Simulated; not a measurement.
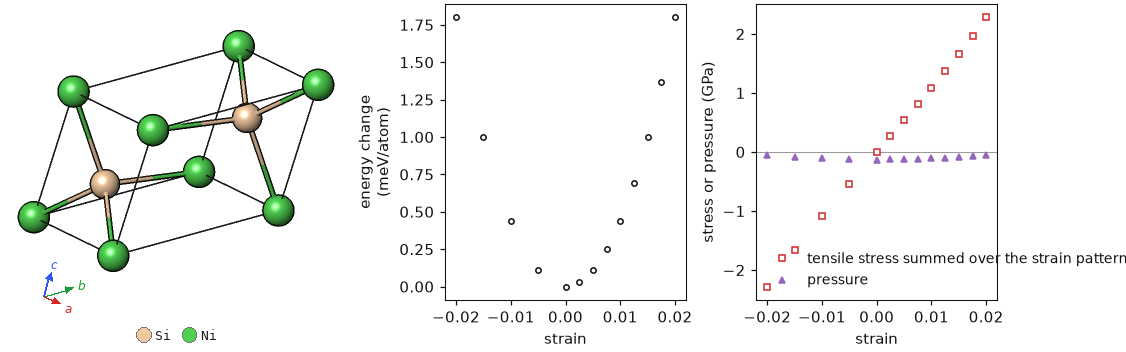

The plot gives the computed energy change, tensile stress summed over the strain pattern and pressure against strain for Si₂Ni, space group Fm-3m (No. 225). The cell is drawn beside the plot.

The given structure:
```
CELL_PARAMETERS angstrom
0.00000 2.69570 2.69570
2.69570 0.00000 2.69570
2.69570 2.69570 0.00000
ATOMIC_POSITIONS crystal
Si 0.25000 0.25000 0.25000
Si 0.75000 0.75000 0.75000
Ni 0.00000 0.00000 0.00000
```

Computed with an electronic-structure code: homogeneous strain of a crystal along one Voigt pattern with engineering shear, fractional coordinates fixed, by plane-wave density functional theory with PAW datasets, free energies less that of the undisturbed cell, pressure positive in compression; scalar-relativistic. Level: PBEsol, no spin polarisation.

- wave cutoff: 420 eV
- k mesh: 16×16×16
- occupations: Gaussian
- smearing width: 0.15 eV
- k shift: (0, 0, 0) (mesh steps)
- start: relaxed
- strain pattern: (1, -1, 0, 0, 0, 0) (xx yy zz yz xz xy with engineering shear)

The points at strain −0.015, −0.005, 0.01 and 0.02 follow from computed ones by symmetry.

Q: At which strain is the energy change least?

A: The lowest computed point is at strain 0.0000 (0.00 meV/atom), in a single well.

Q: How does the tensile stress summed over the strain pattern vary with strain?

A: It rises from −2.281 GPa at strain −0.0200 to 2.281 GPa at 0.0200, and changes sign near 0.0000.

Q: How does the pressure vary with strain?

A: It goes from −0.055 GPa at strain −0.0200 to −0.055 GPa at 0.0200, not monotonically, with a low of −0.128 GPa at 0.0000.

Q: What does the calculation give for the slope of tensile stress?

A: 108 GPa.

Caveats: no spin polarisation, a magnetic state may lie lower.

Time and hardware: 9 of the runs behind this (PBEsol single point; inputs of 3 atoms) took 5.3 to 32 s of wall time each (median 21 s), on one thread of Intel Xeon Platinum 8259CL (Skylake/Cascade Lake). Launch command: `dft run input.yaml --threads 1 --pin off --max-ram 2560MiB --backend cpu --events-out ev --progress --plain --runs-dir out`. The hosts were shared with other jobs. The program was a development build.
